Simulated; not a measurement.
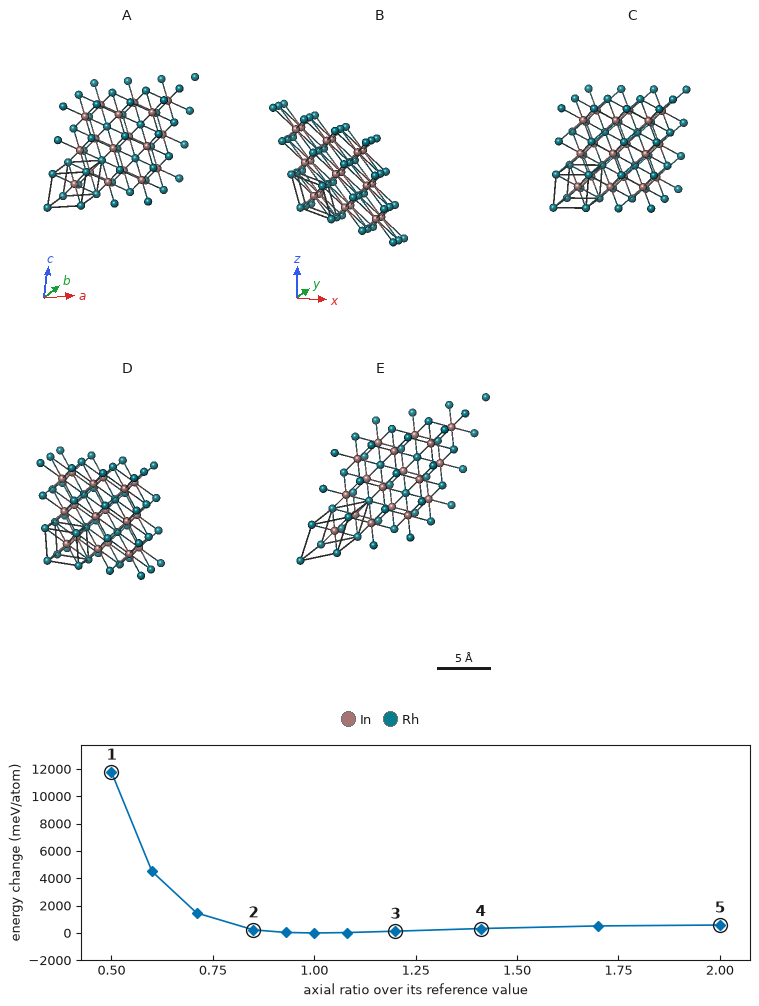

Solid InRh (Pm-3m): the ratio of the cell's length along [111] to its lengths across, counted as 1 for the reference, is changed at fixed volume (a trigonal path), with the atoms kept at their fractional coordinates. x, y and z are the Cartesian axes of the input. The frames are shuffled; the numbered points of the plot belong to them. Style: ball-and-stick. Shown: the cell of the calculation, repeated 3 × 2 × 3 with one cell outlined, slightly off an axis.

Computed with an electronic-structure code, DFT r2SCAN, scalar-relativistic, plane waves, PAW. Set-up: plane-wave cutoff 500 eV; k-point mesh 16 × 16 × 16; occupations gaussian; smearing width 0.15 eV; no spin polarisation. Energies (free energies at the smearing named) are counted from the cell as listed in its source, which wasn't relaxed.

Q: Match the frames to the points.

A: Point 1 is frame B (the relative ratio 0.50, 11771 meV/atom); 2 is frame D (the relative ratio 0.85, 230 meV/atom); 3 is frame C (the relative ratio 1.20, 131 meV/atom); 4 is frame A (the relative ratio 1.41, 325 meV/atom); 5 is frame E (the relative ratio 2.00, 582 meV/atom). Of the computed points the lowest is at the relative ratio 1.00, 0 meV/atom. The end points stand at 11771 meV/atom (0.50) and 582 meV/atom (2.00). The unrelaxed reference is under a pressure of 1.3 GPa. The distortion takes the space group from Pm-3m to R-3m, except for Fm-3m at 2.00. At the relative ratio 2.00 the cell of the drawing goes a 3.196 → 3.587 Å, b 3.196 → 3.587 Å, c 3.196 → 3.587 Å, α 90.0° → 60.0°, β 90.0° → 60.0°, γ 90.0° → 60.0°.

Timing: 11 of the runs behind this (r2SCAN single point; inputs of 2 atoms) took 12 to 42 s of wall time each (median 29 s), on one thread of Arm Neoverse V1. Launch command: `dft run input.yaml --threads 1 --pin off --max-ram 2560MiB --backend cpu --events-out ev --progress --plain --runs-dir out`. The hosts were shared, so the times are rough. The program was a development build.
